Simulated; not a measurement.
**Elastic-constant calculation, with input and output: CoO (part 2 of 2)**

The same run, continued: CoO (P6₃mc, 4 atoms in the cell); DFT PBEsol, scalar-relativistic, plane waves, PAW, spin-polarised; cutoff 420 eV, 18×18×8 k-mesh, Gaussian smearing of 0.2 eV, collinear spins. The structure derives from a Materials Project entry. It belongs to a series of runs on one base structure; here: elastic constants, atoms clamped.

Geometry of the input (Å; fractional positions):
```
3.0420  0.0000  0.0000
-1.5210  2.6345  0.0000
0.0000  0.0000  5.2711
Co 0.0000  0.0000  0.0101
Co 0.3333  0.6667  0.5101
O  0.0000  0.0000  0.3649
O  0.3333  0.6667  0.8649
```

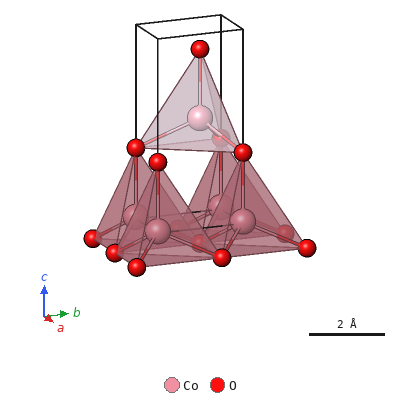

The structure as given in the input (polyhedral view of the cell of the calculation, seen slightly off an axis; polyhedra are completed across the faces of the cell). An atom can appear more than once, as a periodic image.

Output, continued
```
SCF iter   1: F=—  HF=-11305.178562 eV  |F-HF|=—  |Δ(HF+E_count)|=         —  Δρ=4.10e-5 (↑3.17e-5 ↓4.10e-5)  dr2=6.05e-8  dr2_m=3.34e-8  M=-0.000 μB ∫|m|=4.465 μB  β_m=0.30  ethr=1.31e-10  ⟨swp⟩=3.3  Hψ=206027  notcnv=0  defer=188
preconditioner: auto → Kerker (q_TF=auto, 2.767 Å⁻¹)  [metal: Δε(μ)=0.001 eV  Ē_g=11.501 eV  σ=0.200 eV  W_gap=0.00  n_scr=22 (ndim 8)  ℏωp=31.3 eV  f_vac=0.015  D(μ)=5.11/eV (n_scr^D=66)]
spin=Collinear: Kerker preconditioning applied to the charge; magnetization (m = ρ↑ − ρ↓) channel mixes plain (no charge-response kernel on spin).
SCF iter   2: F=—  HF=-11305.178566 eV  |F-HF|=—  |Δ(HF+E_count)|=   3.50e-6  Δρ=2.88e-5 (↑2.24e-5 ↓2.88e-5)  dr2=2.88e-8  dr2_m=1.79e-8  M=0.000 μB ∫|m|=4.465 μB  β_m=0.63  ethr=1.31e-10  ⟨swp⟩=1.0  Hψ=40452  notcnv=0  defer=188
SCF iter   3: F=—  HF=-11305.178569 eV  |F-HF|=—  |Δ(HF+E_count)|=   3.43e-6  Δρ=5.67e-6 (↑5.67e-6 ↓3.97e-6)  dr2=2.10e-8  dr2_m=1.11e-9  M=-0.000 μB ∫|m|=4.465 μB  β_m=0.54  ethr=6.25e-11  ⟨swp⟩=2.6  Hψ=66999  notcnv=0  defer=188
SCF iter   4: F=—  HF=-11305.178569 eV  |F-HF|=—  |Δ(HF+E_count)|=   2.29e-8  Δρ=7.86e-6 (↑7.86e-6 ↓6.22e-6)  dr2=6.16e-8  dr2_m=5.17e-9  M=0.000 μB ∫|m|=4.464 μB  β_m=0.38  ethr=4.56e-11  ⟨swp⟩=2.0  Hψ=47043  notcnv=0  defer=188  recentre
SCF iter   5: F=—  HF=-11305.178569 eV  |F-HF|=—  |Δ(HF+E_count)|=   4.53e-9  Δρ=2.80e-6 (↑2.63e-6 ↓2.80e-6)  dr2=7.61e-9  dr2_m=7.10e-10  M=-0.000 μB ∫|m|=4.464 μB  β_m=0.48  ethr=4.56e-11  ⟨swp⟩=1.2  Hψ=40780  notcnv=0  defer=188
SCF iter   6: F=—  HF=-11305.178569 eV  |F-HF|=—  |Δ(HF+E_count)|=   3.13e-9  Δρ=7.38e-7 (↑5.08e-7 ↓7.38e-7)  dr2=2.70e-10  dr2_m=5.66e-11  M=-0.000 μB ∫|m|=4.464 μB  β_m=0.69  ethr=1.65e-11  ⟨swp⟩=1.0  Hψ=40452  notcnv=0  defer=188
SCF iter   7: F=—  HF=-11305.178569 eV  |F-HF|=—  |Δ(HF+E_count)|=  4.95e-10  Δρ=5.60e-7 (↑5.60e-7 ↓4.30e-7)  dr2=3.02e-10  dr2_m=2.32e-11  M=-0.000 μB ∫|m|=4.464 μB  β_m=0.84  ethr=5.87e-13 (applied; sched 1.00e-12)  ⟨swp⟩=1.6  Hψ=47527  notcnv=0  defer=847
SCF iter   8: F=—  HF=-11305.178569 eV  |F-HF|=—  |Δ(HF+E_count)|=  3.64e-12  Δρ=2.36e-7 (↑1.85e-7 ↓2.36e-7)  dr2=4.93e-11  dr2_m=5.72e-12  M=0.000 μB ∫|m|=4.464 μB  β_m=0.82  ethr=6.56e-13 (applied; sched 1.00e-12)  ⟨swp⟩=1.0  Hψ=40452  notcnv=0  defer=662
SCF iter   9: F=—  HF=-11305.178569 eV  |F-HF|=—  |Δ(HF+E_count)|=    0.00e0  Δρ=1.62e-7 (↑1.61e-7 ↓1.62e-7)  dr2=3.67e-11  dr2_m=2.13e-12  M=0.000 μB ∫|m|=4.464 μB  β_m=0.87  ethr=1.07e-13 (applied; sched 1.00e-12)  ⟨swp⟩=1.0  Hψ=40452  notcnv=0  defer=2570
SCF iter  10: F=—  HF=-11305.178569 eV  |F-HF|=—  |Δ(HF+E_count)|=    0.00e0  Δρ=4.08e-8 (↑4.08e-8 ↓2.56e-8)  dr2=1.30e-12  dr2_m=1.23e-13  M=-0.000 μB ∫|m|=4.464 μB  β_m=0.83  ethr=7.98e-14 (applied; sched 1.00e-12)  ⟨swp⟩=1.0  Hψ=40452  notcnv=0  defer=2625
SCF iter  11: F=—  HF=-11305.178569 eV  |F-HF|=—  |Δ(HF+E_count)|=  1.87e-10  Δρ=3.27e-8 (↑3.21e-8 ↓3.27e-8)  dr2=1.18e-12  dr2_m=1.14e-13  M=-0.000 μB ∫|m|=4.464 μB  β_m=0.81  ethr=2.83e-15 (applied; sched 1.00e-12)  ⟨swp⟩=2.0  Hψ=71301  notcnv=0  defer=2638
SCF iter  12: F=—  HF=-11305.178569 eV  |F-HF|=—  |Δ(HF+E_count)|=  1.82e-12  Δρ=2.21e-8 (↑2.11e-8 ↓2.21e-8)  dr2=5.71e-13  dr2_m=4.76e-14  M=-0.000 μB ∫|m|=4.464 μB  β_m=0.91  ethr=2.56e-15 (applied; sched 1.00e-12)  ⟨swp⟩=1.0  Hψ=40452  notcnv=0  defer=2638
SCF iter  13: F=-11305.178569 eV  HF=-11305.178569 eV  |F-HF|=0.00e0  |Δ(HF+E_count)|=    0.00e0  Δρ=8.63e-9 (↑5.63e-9 ↓8.63e-9)  dr2=6.75e-14  dr2_m=5.29e-15  M=-0.000 μB ∫|m|=4.464 μB  ethr=1.00e-12  ⟨swp⟩=2.0  Hψ=121161  notcnv=0
SCF 8 converged in 13 iterations: F = -11305.178569 eV  dr2 = 6.75e-14
  greatest PAW one-centre occupation: 1.003 electrons in one spin orbital (limit 2), on the Co atom at site 0 (counted from 0), in its partial waves of l = 1
SCF converged after 12 iterations
Magnetization: -0.0000 μB (23.0000 up, 23.0000 down)
Absolute magnetization: 4.4646 μB (∫|ρ↑−ρ↓|, with the PAW one-centre terms)
Spin contamination: 1.9561 ħ² per cell (⟨S²⟩ above its minimum at these occupations)
Per-site moments (μB) at R_I (Å): [(-1.8773779481362969, 0.7714179223218519), (1.8773792631044148, 0.7714190531806547), (0.13657819335553284, 0.7714179223218519), (-0.1365789062140635, 0.7714190531806547)]
Free energy (F): -11305.178696 eV
Harris-Foulkes:  -11305.178696 eV  (|F-HF|=3.64e-12)
Internal energy: -11305.076572 eV  (E = F + TS)
E sigma→0 (E₀):  -11305.127634 eV
Entropy (-TS):   -0.102123 eV (-25.531 meV/atom)
Fermi energy:    12.429548 eV
--- Per-component energies (eV) ---
  E_band       = -686.979168
  E_kinetic    = 1242.508635
  E_local      = -7518.313379  (includes V_loc(G=0)·N_el)
  E_nonlocal   = 1027.192775
  E_hartree    = 3100.636904
  E_xc         = -454.361716
  E_vxc        = -587.041389  (∫ρ·V_xc dr)
  E_paw        = -3275.430300  (= ΣΔE_a)
  E_vpaw       = -1052.604400  (= ΣTr[D̂ρ^β])
  E_aug_tail   = 0.004782  (compensation charges beyond the density's cutoff)
  E_ewald      = -5427.761689
  E_core_change = 0.447414  (= ΣΔE_core)
  E_smearing   = -0.102123  (= −TS)
  E_closure    = 0.000000  (closes the sum)
  Σ components = -11305.178696   (vs F -11305.178696, Δ=0.00e0)
--- Forces (eV/Å), atoms counted from 1 ---
  atom   1  Co     0.00000000    -0.00000000     0.00006168
  atom   2  Co    -0.00000000     0.00000000     0.00008823
  atom   3  O      0.00000000    -0.00000000    -0.00006115
  atom   4  O     -0.00000000     0.00000000    -0.00009382
  max |Σ_I F_I| component: 5.06e-6 eV/Å
--- Stress (GPa, compression-positive) ---
       -0.005216       0.000000       0.000000
       -0.000000      -0.005216       0.000000
        0.000000       0.000000       0.004422
  P = ⅓ Tr σ = -0.0020 GPa (-0.020 kbar)
--- Band table (eV; the first three rows and the last of 532) ---
  k-point 0 ↑: bands = ["-83.7810", "-81.3858", "-47.4805", "-47.0665", "-47.0665", "-44.9954", "-44.7997", "-44.7997", "-8.2153", "-7.4533", "4.5583", "5.7296", "6.1548", "6.1548", "6.9945", "6.9945", "10.1309", "10.1309", "10.5387", "11.4157", "11.4157", "12.4712", "12.4712", "12.5774", "14.1770", "14.3720", "14.3720", "18.4454", "19.4844", "25.8974", "27.4139"]
  k-point 1 ↑: bands = ["-83.7809", "-81.3858", "-47.4805", "-47.0665", "-47.0665", "-44.9953", "-44.7997", "-44.7997", "-8.1904", "-7.4805", "4.5776", "5.6661", "6.1591", "6.1591", "6.9824", "6.9824", "10.1428", "10.1428", "10.6065", "11.4235", "11.4235", "12.4833", "12.4833", "12.6782", "14.1951", "14.3453", "14.3453", "17.9233", "19.9881", "25.4606", "27.4022"]
  k-point 2 ↑: bands = ["-83.7809", "-81.3857", "-47.4804", "-47.0665", "-47.0665", "-44.9954", "-44.7997", "-44.7997", "-8.1207", "-7.5559", "4.6379", "5.4978", "6.1697", "6.1697", "6.9528", "6.9528", "10.1718", "10.1718", "10.7836", "11.4400", "11.4400", "12.5170", "12.5170", "12.8852", "14.2775", "14.2775", "14.3178", "17.0825", "20.7876", "24.5247", "27.3878"]
  k-point 265 ↓: bands = ["-83.7783", "-81.3829", "-47.4765", "-47.0895", "-47.0854", "-44.9906", "-44.8260", "-44.8210", "-7.3424", "-7.0863", "5.3156", "5.3905", "5.3957", "5.7578", "6.7403", "6.9445", "9.5034", "10.2834", "10.7166", "11.0647", "11.1571", "11.4717", "11.8312", "12.5779", "13.0625", "13.4893", "19.7103", "20.2904", "20.7983", "20.8756", "22.3860"]
--- Elastic constants: 3 strain directions × 2 members + reference (group order 6) ---
  dense FFT box of the reference and of every strained cell: 24×24×36
  strains applied: 11, 33, 23; error gains: componentwise 1.00 (the most a stress slope's error grows in a printed constant), spectral 1.41 (1 for all six strains in a standard setting)
  C = ∂σ_k/∂η_j (tension-positive GPa; Voigt order 11 22 33 23 13 12):
       216.582     95.244     83.957      0.000      0.000      0.000
        95.244    216.582     83.957     -0.000      0.000      0.000
        83.972     83.972    373.563     -0.000      0.000      0.000
         0.000     -0.000      0.000     38.007     -0.000      0.000
         0.000     -0.000      0.000     -0.000     38.007      0.000
         0.000     -0.000      0.000     -0.000      0.000     60.669
  reference stress σ⁰ (GPa):      0.005      0.005     -0.004     -0.000     -0.000      0.000
  C* (energy form; C + prestress term) asymmetry max|C*_kj − C*_jk| = 5.982e-3 GPa — a small one proves nothing (zero by symmetry where the batch's group is 432, −43m or m−3m); a large one is finite-difference/SCF noise where every solve meets its electron count
  moduli (Voigt/Reuss/Hill, GPa): K = 148.12/141.60/144.86   G = 63.57/53.04/58.31   E = 154.23   ν = 0.323
  mechanically stable: yes (min eigenvalue of sym C = 38.01 GPa)
  strain η (Voigt 11):  stress-route row diagonal C_11 = 216.58 GPa, energy-path curvature d²(F+E_count+ΔE)/dδ²/Ω₀ = 216.60 GPa
         δ    σ_11 (GPa)             F (eV)   n_scf  n_hpsi   n_pw
    -5.000e-3      -1.0856      -11305.1779475      16  1171040    838
     5.000e-3       1.0802      -11305.1779700      14  958552    845
  strain η (Voigt 33):  stress-route row diagonal C_33 = 373.56 GPa, energy-path curvature d²(F+E_count+ΔE)/dδ²/Ω₀ = 373.45 GPa
         δ    σ_33 (GPa)             F (eV)   n_scf  n_hpsi   n_pw
    -5.000e-3      -1.9185      -11305.1774462      17  448155    845
     5.000e-3       1.8172      -11305.1775167      16  404989    846
  strain η (Voigt 23):  stress-route row diagonal C_44 = 38.01 GPa, energy-path curvature d²(F+E_count+ΔE)/dδ²/Ω₀ = 38.16 GPa
         δ    σ_23 (GPa)             F (eV)   n_scf  n_hpsi   n_pw
    -5.000e-3      -0.1900      -11305.1785691      15  1139984    845
     5.000e-3       0.1900      -11305.1785691      13  853589    845
--- Löwdin populations: 4 sites ---
  site symbol       q [e]    m [muB]
     0     Co     16.0103    -1.9977
     1     Co     16.0103     1.9977
     2      O      6.8227     0.1941
     3      O      6.8227    -0.1941
  spilling = 0.007261 (of n_electrons = 46.000000)
```

File elastic.tsv
```
# convention: tension-positive GPa; Voigt order 11 22 33 23 13 12; engineering shear strains; stresses and constants hold the Pulay correction, whose part of sigma0, of c and of each member's stress the lines and columns named pulay_correction_..._gpa give (of c_energy it is that of c and, on the columns of strains 1 to 3, that of sigma0; of a layer's constants it is that of c in the plane, times a tenth of its plane spacing in ang); where a line pulay_correction_withheld stands none holds it
# sigma0_gpa = 5.2157575300e-3 5.2157575300e-3 -4.4220189737e-3 -8.5406599875e-17 -4.6322223661e-17 4.6322223661e-17
# pulay_correction_sigma0_gpa = -7.4148258501e-1 -7.4148258501e-1 -7.2702403043e-1 -1.1648410735e-18 -5.4690984772e-17 -2.6056250809e-17
# c_energy_asymmetry_gpa = 5.9824615604e-3
# group_order = 6
# error_gain_componentwise = 1.0000000000e0	error_gain_spectral = 1.4142135624e0
# k_voigt_gpa = 1.4811938858e2	k_reuss_gpa = 1.4159529283e2	k_hill_gpa = 1.4485734071e2
# g_voigt_gpa = 6.3573513160e1	g_reuss_gpa = 5.3040417524e1	g_hill_gpa = 5.8306965342e1
# youngs_gpa = 1.5422797366e2	poisson = 3.2255188345e-1
# min_eigenvalue_gpa = 3.8006976879e1	stable = true
# k	c_k1_gpa	c_k2_gpa	c_k3_gpa	c_k4_gpa	c_k5_gpa	c_k6_gpa	c_energy_k1_gpa	c_energy_k2_gpa	c_energy_k3_gpa	c_energy_k4_gpa	c_energy_k5_gpa	c_energy_k6_gpa	pulay_correction_c_k1_gpa	pulay_correction_c_k2_gpa	pulay_correction_c_k3_gpa	pulay_correction_c_k4_gpa	pulay_correction_c_k5_gpa	pulay_correction_c_k6_gpa
1	2.1658209549e2	9.5244350299e1	8.3956727880e1	6.3965228820e-5	7.3527679617e-22	1.1773141324e-21	2.1658731125e2	9.5249566056e1	8.3961943638e1	6.3965228820e-5	7.3527679617e-22	1.1773141324e-21	8.3641978535e-1	8.9918646155e-1	9.7427433785e-1	8.2507667365e-8	-1.8590084086e-23	-1.3428794802e-23
2	9.5244350299e1	2.1658209549e2	8.3956727880e1	-6.3965228820e-5	5.3417009378e-22	1.1773141324e-21	9.5249566056e1	2.1658731125e2	8.3961943638e1	-6.3965228820e-5	5.3417009378e-22	1.1773141324e-21	8.9918646155e-1	8.3641978535e-1	9.7427433785e-1	-8.2507667365e-8	-1.5943082914e-23	-1.3428794802e-23
3	8.3972348118e1	8.3972348118e1	3.7356345365e2	-6.7762635931e-21	1.0055954786e-21	1.0584510030e-21	8.3967926099e1	8.3967926099e1	3.7355903163e2	-6.7762635931e-21	1.0055954786e-21	1.0584510030e-21	1.0137651599e0	1.0137651599e0	1.3883270045e0	2.6469779523e-23	-5.2403264739e-24	-4.1325135904e-24
4	6.1822536221e-5	-6.1822536221e-5	2.3007637984e-30	3.8006976880e1	-4.4461475424e-16	0.0000000000e0	6.1822536221e-5	-6.1822536221e-5	-8.5406599875e-17	3.8006976880e1	-4.4461475424e-16	0.0000000000e0	6.9740266251e-8	-6.9740266251e-8	5.6635323384e-33	2.9558420915e-1	-3.3739195606e-18	-3.0814879110e-33
5	2.4929008928e-14	-8.3096696426e-15	1.4118566604e-14	-4.4461017846e-16	3.8006976880e1	6.1822536221e-5	2.4882686704e-14	-8.3559918662e-15	1.4072244380e-14	-4.4461017846e-16	3.8006976880e1	6.1822536221e-5	1.3977892216e-16	-4.6592974052e-17	6.5556187296e-17	-3.3739143987e-18	2.9558420915e-1	6.9740266251e-8
6	1.0658126833e-14	-3.5527089444e-15	3.1070183444e-15	-1.6773256170e-15	6.3965228820e-5	6.0668872596e1	1.0704449057e-14	-3.5063867208e-15	3.1533405681e-15	-1.6773256170e-15	6.3965228820e-5	6.0668872596e1	9.9746581548e-17	-3.3248860516e-17	3.6055387299e-17	2.4200433449e-17	8.2507667365e-8	-3.1383338101e-2
```

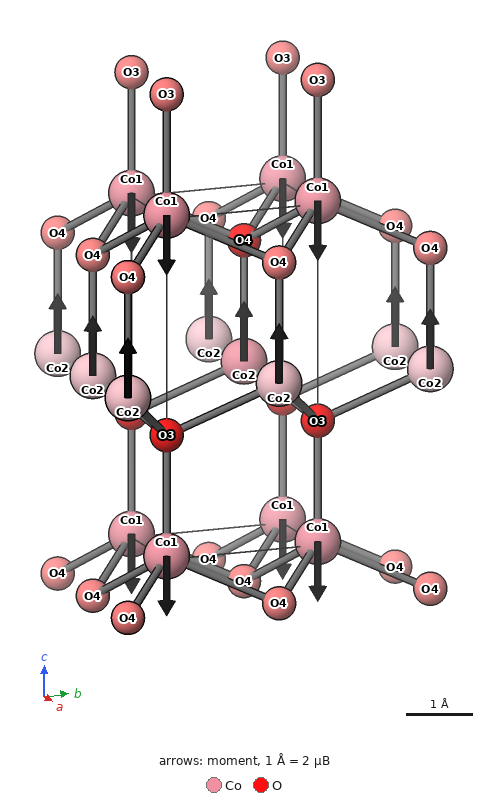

Magnetic moments of the sites as black arrows (ball-and-stick view of the cell of the calculation, seen slightly off an axis; neighbours outside the cell are drawn fainter; atoms are numbered from 1 in the order of the input); small moments hardly show. The run is collinear, so the axis drawn is arbitrary. Site moments: Co2 (1.88 μB); Co1 (−1.88 μB); O4 (−0.14 μB); O3 (0.14 μB). They are counted near the atoms and needn't add up to the moment of the cell.

Key numbers

| quantity | value |
| --- | --- |
| outcome | converged |
| space group (tolerance 0.01 Å) | P6₃mc (186) |
| electrons treated | 46 |
| free energy | −11305.1787 eV |
| Fermi energy | 12.430 eV |
| gap on the k-point mesh | none (metallic) |
| net moment of the cell | 0.00 μB |
| integrated absolute moment | 4.46 μB |
| pressure | 0.00 GPa |
| bulk modulus (Hill) | 144.9 GPa |
| shear modulus (Hill) | 58.3 GPa |
| largest force (length of the vector) | under 0.001 eV/Å |
| elastic stability | stable |
| hardware | 2 threads of Intel Xeon (Sapphire Rapids), 32 GiB of memory available, shared host |
| wall time | 6.9 min (CPU time 13 min) |
| peak memory | 1.8 GiB |

Remarks

Results are sensitive to the k-point mesh.
